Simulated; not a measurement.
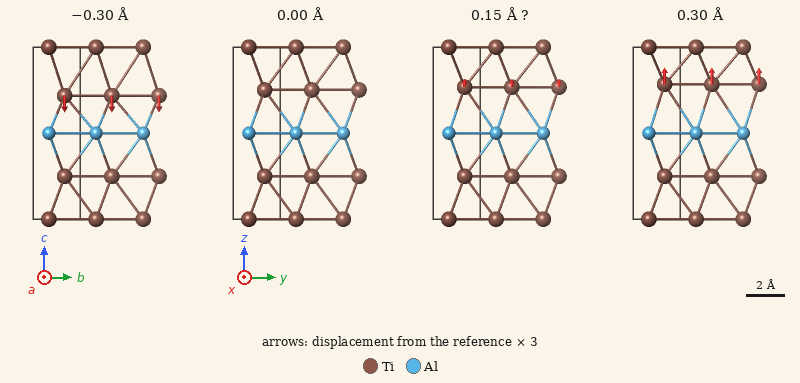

A scan of solid Ti3Al (P-6m2): a Ti atom (one in each cell of 4 atoms) is moved along Cartesian [0 0 1], all else fixed. A ball-and-stick model of the cell of the calculation, repeated 3 × 3 × 1 with one cell outlined, seen along the a axis. Red arrows: displacements from the reference.

Computed with an electronic-structure code, DFT PBEsol, scalar-relativistic, plane waves, PAW. (plane-wave cutoff 420 eV; k-point mesh 18 × 18 × 6; occupations gaussian; smearing width 0.15 eV; no spin polarisation). Energies (free energies at the smearing named) are counted from the relaxed crystal.

```csv
displacement (Å),E − E(ref) (meV/cell)
−0.30,324
−0.20,142
−0.10,35
0.00,0
0.05,9
0.10,38
0.15,?
0.20,154
0.25,246
0.30,361
```

Question: Estimate the missing energy from the other rows, and compare with the calculation.

Answer: A straight line between the two neighbours gives 96 meV/cell. A cubic through the four nearest rows (0.05, 0.10, 0.20, 0.25) gives, with Lagrange weights, (−0.1667)(9) + (0.6667)(38) + (0.6667)(154) + (−0.1667)(246) = 85 meV/cell. The calculation gives 86 meV/cell, so the cubic is 1 meV/cell too low and the straight line 10 meV/cell too high, as the curve bends upwards here.

The whole profile:

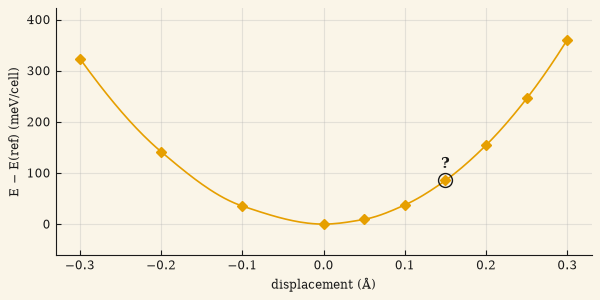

Cost: 10 of the runs behind this (PBEsol single point; inputs of 4 atoms) took 15 to 21 s of wall time each (median 16 s), on one thread of Intel Xeon Platinum 8488C (Sapphire Rapids). Launch command: `dft run input.yaml --threads 1 --pin off --max-ram 2560MiB --backend cpu --events-out ev --progress --plain --runs-dir out`. The hosts were shared with other jobs. The program was a development build.
